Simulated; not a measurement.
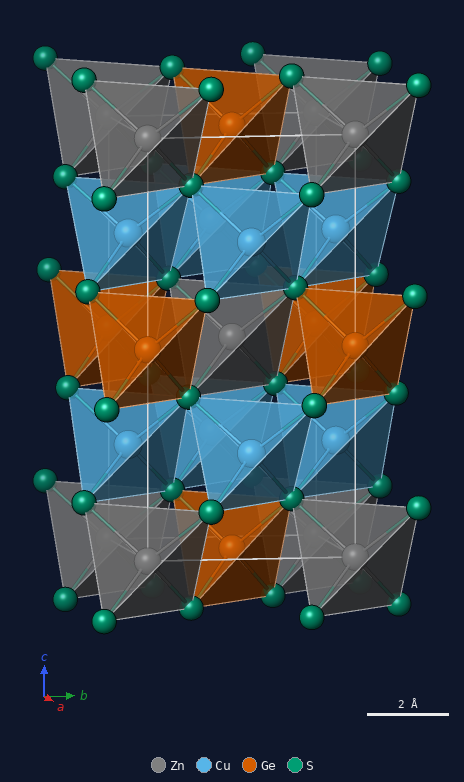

Figure 1. The structure (polyhedral view of the cell 2 times as large as that of the calculation, set on its symmetry axes, seen slightly off an axis; polyhedra are completed across the faces of the cell). An atom can appear more than once, as a periodic image.

# Band-structure calculation of ZnCu₂GeS₄ (part 1 of 2)

The run: band-structure calculation of ZnCu₂GeS₄ (I-42m, 8 atoms in the cell). Method and program: DFT, HSE06, plane waves, PAW, no spin polarisation (unnamed code).

The structure derives from a Materials Project entry. The geometry comes from this level: r2SCAN. Figures and captions count atoms from 1; the log counts them from 0 in places.

## The program's output
```
Warning: output.stress: scf.convergence.dr2_threshold = 1e-7 eV (the SCF's general default) is looser than the 8e-10 eV advised for a printed stress (1e-10 eV for each atom of the cell: 8). What an SCF threshold leaves in a stress goes as its square root, and in the free energy as the threshold itself, and one threshold admits the most on a small cell: of the crystals measured, under no hybrid functional and no lock of the moments, on runs that ended without the residual-converged pass, on stresses that held no estimate of that error, the worst erred by over 100 MPa in a component at 1e-7 eV an atom and by under 5 at 1e-10. Set scf.convergence.dr2_threshold to 8e-10 eV or tighter. The threshold is an SCF's pass mark: one that does not reach it within its budget of iterations ends unconverged, or closes short of it on a stop that the run arms, and scf.convergence.dr2_threshold's page says what that costs each kind of run
Warning: output.stress: scf.exx.energy_threshold = 1e-6 eV is looser than the 8e-8 eV advised for a stress under a hybrid functional (1e-8 eV for each atom of the cell: 8). Every SCF of the exchange loop can meet its threshold on dr2 while the loop round them stops early: no threshold on dr2 bounds what that leaves in the stress. Set scf.exx.energy_threshold to 8e-8 eV or tighter. The threshold is the loop's pass mark: a loop that does not reach it within its budget of cycles ends unconverged, and scf.exx.energy_threshold's page has the law
scf.n_extra_bands = 6 over 44 filled bands (N_el = 88.0): the run solves 50 bands
Engine: dft, aarch64-unknown-linux-gnu
Pseudopotentials: kind: paw
Pseudopotential: Zn, paw, valence charge 12, recommended cutoff 420 eV (normal), Zn.paw
Pseudopotential: Cu, paw, valence charge 19, recommended cutoff 420 eV (normal), Cu.paw
Pseudopotential: Ge, paw, valence charge 14, recommended cutoff 420 eV (normal), Ge.paw
Pseudopotential: S, paw, valence charge 6, recommended cutoff 420 eV (normal), S.paw
Functional definition: HSE06
  parameter a = 0.25
  parameter omega = 0.11/bohr
  exchange = pbe_x - a*pbe_x_sr(omega) + a*exact_x_sr(omega)
  correlation = pbe_c
davidson cushion auto → on  (no smearing: the cushion is to keep the highest requested band from converging to the state above it; pin scf.eigensolver.cushion to override)
Crystal: 8 atoms, lattice volume = 148.148 Å³
Basis set: ecut = 420 eV, 2897 PW (Γ), exchange–correlation on 90×90×90 points (8 copies of the dense FFT grid, shifted against one another)
Bands: 50, of which v1, the nominal top of the filled ones, is band 44 counted from 1 (43 counted from 0)
Symmetry: 8 space group operations
Space group: I-42m (ITA 121), of the structure as read, at distance tolerance 5.3e-5 Å
k-points: 13 of 64 (time reversal used)
Non-local potential: Zn, projectors of the file, l = 0: 2, l = 1: 2, l = 2: 3, l = 3: 1
Non-local potential: Cu, projectors of the file, l = 0: 3, l = 1: 2, l = 2: 3, l = 3: 1
Non-local potential: Ge, projectors of the file, l = 0: 2, l = 1: 2, l = 2: 3, l = 3: 1
Non-local potential: S, projectors of the file, l = 0: 2, l = 1: 2, l = 2: 2
PAW form: soft (Blöchl's): semilocal exchange-correlation on the pseudo side does not see the compensation charge
PAW frozen core: Zn, regenerated for the run's functional, and the local potential with it (the file was generated under x = pbe(κ = 0.804, μ = 0.2195149727645171), c = pbe(β = 0.06672455060314922))
PAW frozen core: Cu, regenerated for the run's functional, and the local potential with it (the file was generated under x = pbe(κ = 0.804, μ = 0.2195149727645171), c = pbe(β = 0.06672455060314922))
PAW frozen core: Ge, regenerated for the run's functional, and the local potential with it (the file was generated under x = pbe(κ = 0.804, μ = 0.2195149727645171), c = pbe(β = 0.06672455060314922))
PAW frozen core: S, regenerated for the run's functional, and the local potential with it (the file was generated under x = pbe(κ = 0.804, μ = 0.2195149727645171), c = pbe(β = 0.06672455060314922))
PAW one-centre angular grid: Zn, 590 points (default); XC on 64 Gauss nodes
PAW one-centre angular grid: Cu, 590 points (default); XC on 64 Gauss nodes
PAW one-centre angular grid: Ge, 590 points (default); XC on 64 Gauss nodes
PAW one-centre angular grid: S, 110 points (default); XC on 64 Gauss nodes
Initial density: superposition of atomic densities (neutral atoms: chi_scale 0, normalization atom), corrected by the library's trained network
Initial wavefunctions: pseudopotential atomic-orbital guess
Functional: x = pbe(κ = 0.804, μ = 0.2195149727645171), c = pbe(β = 0.06672455060314922), warm-up for x = pbe(κ = 0.804, μ = 0.2195149727645171) + 0.25 (exact − pbe) at short range (hse, ω = 0.20786987370883472 Å⁻¹), c = pbe(β = 0.06672455060314922); HSE06 as pw.x's `hse` composes it (authors' and Libxc's form: `xc: wpbeh`)
SCF iter   1: F=—  HF=-24476.204162 eV  |F-HF|=—  |Δ(HF+E_count)|=         —  Δρ=1.14e-3  dr2=1.70e-3  ethr=1.77e-3  ⟨swp⟩=9.0  Hψ=3186  notcnv=0
preconditioner: auto → none  [insulator: Δε(μ)=0.475 eV  Ē_g=11.376 eV  n_scr=36 (ndim 8)  ℏωp=25.9 eV  f_vac=0.032]
SCF iter   2: F=—  HF=-24476.207729 eV  |F-HF|=—  |Δ(HF+E_count)|=   3.57e-3  Δρ=1.49e-3  dr2=2.49e-3  ethr=1.94e-6  ⟨swp⟩=5.3  Hψ=2774  notcnv=0
SCF iter   3: F=—  HF=-24476.207518 eV  |F-HF|=—  |Δ(HF+E_count)|=   2.12e-4  Δρ=9.67e-4  dr2=1.04e-3  ethr=1.94e-6  ⟨swp⟩=4.0  Hψ=1881  notcnv=0
iter 4 solved again at ethr=3.37e-8 eV; its pass at ethr=1.18e-6 eV (dr2=2.96e-5 eV) is discarded
SCF iter   4: F=—  HF=-24476.207442 eV  |F-HF|=—  |Δ(HF+E_count)|=   7.54e-5  Δρ=2.00e-4  dr2=3.28e-5  ethr=3.37e-8  ⟨swp⟩=4.0  Hψ=3302  notcnv=0
SCF iter   5: F=-24476.207551 eV  HF=-24476.207528 eV  |F-HF|=2.36e-5  |Δ(HF+E_count)|=   8.54e-5  Δρ=8.29e-5  dr2=4.29e-6  ethr=3.37e-8  ⟨swp⟩=4.0  Hψ=1856  notcnv=0
SCF 1 stopped early in 5 iterations: F = -24476.207551 eV  dr2 = 4.29e-6
  greatest PAW one-centre occupation: 1.000 electrons in one spin orbital (limit 2), on the Cu atom at site 2 (counted from 0), in its partial waves of l = 0
Initial density: handed on by an earlier stage of this run
Initial wavefunctions: those handed on with the density
Functional: x = pbe(κ = 0.804, μ = 0.2195149727645171) + 0.25 (exact − pbe) at short range (hse, ω = 0.20786987370883472 Å⁻¹), c = pbe(β = 0.06672455060314922); HSE06 as pw.x's `hse` composes it (authors' and Libxc's form: `xc: wpbeh`)
Exchange kernel: α = 0.2500, screened, ω = 0.2079 Å⁻¹, Wigner–Seitz truncation, v(0) = 1046.3096 eV·Å³, q-mesh 4×4×4, nearest image of the exchange supercell L = 21.12 Å, pair-density grid 24×24×24, without the augmentation charges, whose exchange is taken in its separable form by FFT convolution over the k-point mesh (sized by the pseudopotential files, 36×36×30 at the most), smooth part of the exact exchange by density-matrix convolution
Frozen-core exchange: fock
SCF iter   1: F=—  HF=-24478.091103 eV  |F-HF|=—  |Δ(HF+E_count)|=         —  Δρ=3.59e-2  dr2=1.44e0  ethr=4.87e-8  ⟨swp⟩=9.9  Hψ=4976  notcnv=0
preconditioner: auto → none  [insulator: Δε(μ)=1.941 eV  Ē_g=10.750 eV  n_scr=36 (ndim 8)  ℏωp=24.0 eV  f_vac=0.033]
SCF iter   2: F=—  HF=-24478.245686 eV  |F-HF|=—  |Δ(HF+E_count)|=   1.55e-1  Δρ=4.18e-2  dr2=2.01e0  ethr=4.87e-8  ⟨swp⟩=8.8  Hψ=4268  notcnv=0
SCF iter   3: F=—  HF=-24477.790258 eV  |F-HF|=—  |Δ(HF+E_count)|=   4.55e-1  Δρ=2.85e-3  dr2=1.21e-2  ethr=4.87e-8  ⟨swp⟩=8.0  Hψ=3955  notcnv=0
SCF iter   4: F=—  HF=-24477.839242 eV  |F-HF|=—  |Δ(HF+E_count)|=   4.90e-2  Δρ=3.27e-3  dr2=9.68e-3  ethr=4.87e-8  ⟨swp⟩=7.0  Hψ=3430  notcnv=0
SCF iter   5: F=—  HF=-24477.837030 eV  |F-HF|=—  |Δ(HF+E_count)|=   2.21e-3  Δρ=1.38e-3  dr2=3.58e-3  ethr=4.87e-8  ⟨swp⟩=5.2  Hψ=2966  notcnv=0
SCF iter   6: F=—  HF=-24477.836391 eV  |F-HF|=—  |Δ(HF+E_count)|=   6.39e-4  Δρ=1.40e-4  dr2=2.60e-4  ethr=4.87e-8  ⟨swp⟩=5.0  Hψ=2556  notcnv=0
SCF iter   7: F=—  HF=-24477.838337 eV  |F-HF|=—  |Δ(HF+E_count)|=   1.95e-3  Δρ=9.29e-4  dr2=7.42e-4  ethr=3.98e-8  ⟨swp⟩=5.0  Hψ=2663  notcnv=0
SCF iter   8: F=—  HF=-24477.838167 eV  |F-HF|=—  |Δ(HF+E_count)|=   1.70e-4  Δρ=2.62e-4  dr2=9.51e-5  ethr=3.98e-8  ⟨swp⟩=4.0  Hψ=2325  notcnv=0
SCF iter   9: F=-24477.838144 eV  HF=-24477.838149 eV  |F-HF|=4.73e-6  |Δ(HF+E_count)|=   1.79e-5  Δρ=6.77e-5  dr2=1.16e-5  ethr=3.98e-8  ⟨swp⟩=3.0  Hψ=1639  notcnv=0
SCF 2 stopped early in 9 iterations: F = -24477.838144 eV  dr2 = 1.16e-5
  Residual-converged pass: ⟨swp⟩=4.0  Hψ=2146  notcnv=0  max |occ|·‖R‖ = 6.2e-6 eV (tolerance 6.7e-6 eV)  dr2=1.14e-5  dr2_onsite=1.11e-6  max |Δocc| = 0.0e0
  greatest PAW one-centre occupation: 1.000 electrons in one spin orbital (limit 2), on the Cu atom at site 1 (counted from 0), in its partial waves of l = 0
hybrid outer 1: dexx = +6.088e-2 eV, tail = 2.73e-4 eV
Exchange kernel: α = 0.2500, screened, ω = 0.2079 Å⁻¹, Wigner–Seitz truncation, v(0) = 1046.3096 eV·Å³, q-mesh 4×4×4, nearest image of the exchange supercell L = 21.12 Å, pair-density grid 24×24×24, without the augmentation charges, whose exchange is taken in its separable form by FFT convolution over the k-point mesh (sized by the pseudopotential files, 36×36×30 at the most), smooth part of the exact exchange by density-matrix convolution
Frozen-core exchange: fock
SCF iter   1: F=—  HF=-24477.837495 eV  |F-HF|=—  |Δ(HF+E_count)|=         —  Δρ=6.43e-5  dr2=4.12e-6  ethr=1.55e-6  ⟨swp⟩=3.1  Hψ=1471  notcnv=0
preconditioner: auto → none  [insulator: Δε(μ)=1.643 eV  Ē_g=10.394 eV  n_scr=36 (ndim 8)  ℏωp=24.0 eV  f_vac=0.040]
SCF iter   2: F=—  HF=-24477.837504 eV  |F-HF|=—  |Δ(HF+E_count)|=   8.41e-6  Δρ=7.10e-5  dr2=5.83e-6  ethr=4.16e-9  ⟨swp⟩=5.3  Hψ=2691  notcnv=0  defer=2
SCF iter   3: F=—  HF=-24477.837502 eV  |F-HF|=—  |Δ(HF+E_count)|=   1.34e-6  Δρ=2.01e-5  dr2=5.94e-7  ethr=4.16e-9  ⟨swp⟩=3.5  Hψ=1777  notcnv=0
SCF iter   4: F=—  HF=-24477.837502 eV  |F-HF|=—  |Δ(HF+E_count)|=   4.66e-8  Δρ=5.16e-6  dr2=6.96e-8  ethr=4.58e-10  ⟨swp⟩=3.0  Hψ=1697  notcnv=0
SCF iter   5: F=—  HF=-24477.837503 eV  |F-HF|=—  |Δ(HF+E_count)|=   3.69e-7  Δρ=5.54e-6  dr2=3.12e-8  ethr=4.33e-11  ⟨swp⟩=5.5  Hψ=2521  notcnv=0  defer=3
SCF iter   6: F=-24477.837503 eV  HF=-24477.837503 eV  |F-HF|=1.16e-9  |Δ(HF+E_count)|=   1.18e-8  Δρ=9.54e-7  dr2=1.82e-9  ethr=3.47e-11  ⟨swp⟩=3.0  Hψ=1790  notcnv=0
SCF 3 converged in 6 iterations: F = -24477.837503 eV  dr2 = 1.82e-9
  Residual-converged pass: ⟨swp⟩=3.0  Hψ=1729  notcnv=0  max |occ|·‖R‖ = 8.1e-7 eV (tolerance 8.4e-7 eV)  dr2=1.83e-9  dr2_onsite=3.19e-10  max |Δocc| = 0.0e0
hybrid outer 2: dexx = +3.682e-6 eV, tail = 1.60e-7 eV, Δε = 4.65e-3 eV (about 1.56e-4 eV left of the loop's levels), ΔF = 6.50e-3 eV/Å (tail 1.15e-3)
Exchange kernel: α = 0.2500, screened, ω = 0.2079 Å⁻¹, Wigner–Seitz truncation, v(0) = 1046.3096 eV·Å³, q-mesh 4×4×4, nearest image of the exchange supercell L = 21.12 Å, pair-density grid 24×24×24, without the augmentation charges, whose exchange is taken in its separable form by FFT convolution over the k-point mesh (sized by the pseudopotential files, 36×36×30 at the most), smooth part of the exact exchange by density-matrix convolution
Frozen-core exchange: fock
SCF iter   1: F=—  HF=-24477.837503 eV  |F-HF|=—  |Δ(HF+E_count)|=         —  Δρ=3.11e-6  dr2=9.41e-9  ethr=9.08e-10  ⟨swp⟩=5.2  Hψ=1512  notcnv=0
SCF iter   2: F=-24477.837503 eV  HF=-24477.837503 eV  |F-HF|=2.15e-10  |Δ(HF+E_count)|=   1.32e-9  Δρ=5.99e-7  dr2=7.12e-10  ethr=9.22e-12  ⟨swp⟩=4.1  Hψ=2091  notcnv=0
SCF 4 converged in 2 iterations: F = -24477.837503 eV  dr2 = 7.12e-10
  Residual-converged pass: ⟨swp⟩=3.0  Hψ=1557  notcnv=0  max |occ|·‖R‖ = 7.7e-7 eV (tolerance 8.4e-7 eV)  dr2=7.13e-10  dr2_onsite=2.09e-10  max |Δocc| = 0.0e0
```

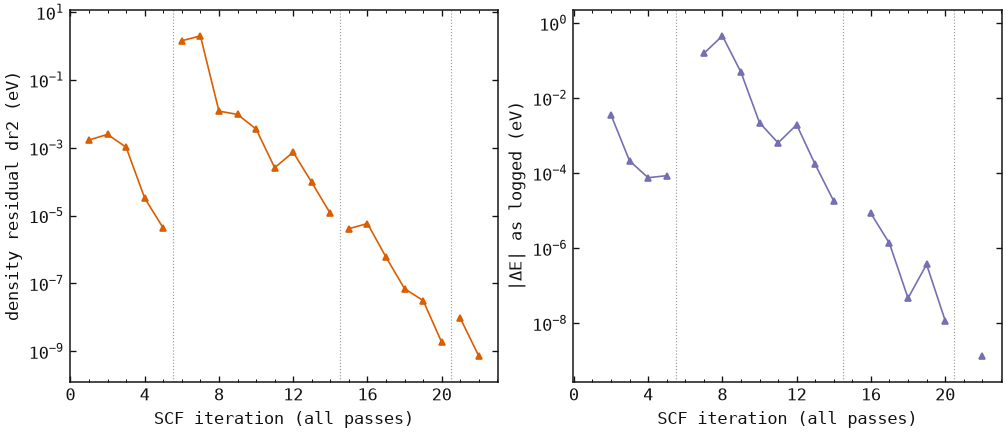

Figure 2. Convergence of the self-consistent field: density residual dr2 and size of the energy change against the SCF iteration. The run starts with a semilocal functional; after that each stretch between dotted lines is one SCF of the hybrid functional between two exact rebuilds of the exchange operator by the outer loop. Early passes are stopped at a loose threshold. The passes take 5, 9, 6 and 2 iterations.

Timing: the HSE06 single point behind this (8 atoms in its input) took 3.3 min (wall time) on 4 threads of Arm Neoverse V1, with a peak memory of 3.3 GiB. Launch command: `dft run input.yaml --threads 4 --pin off --max-ram 5529MiB --backend cpu --events-out ev --progress --plain --runs-dir out`. The host was shared, so the time is rough. The unnamed code was a development build.
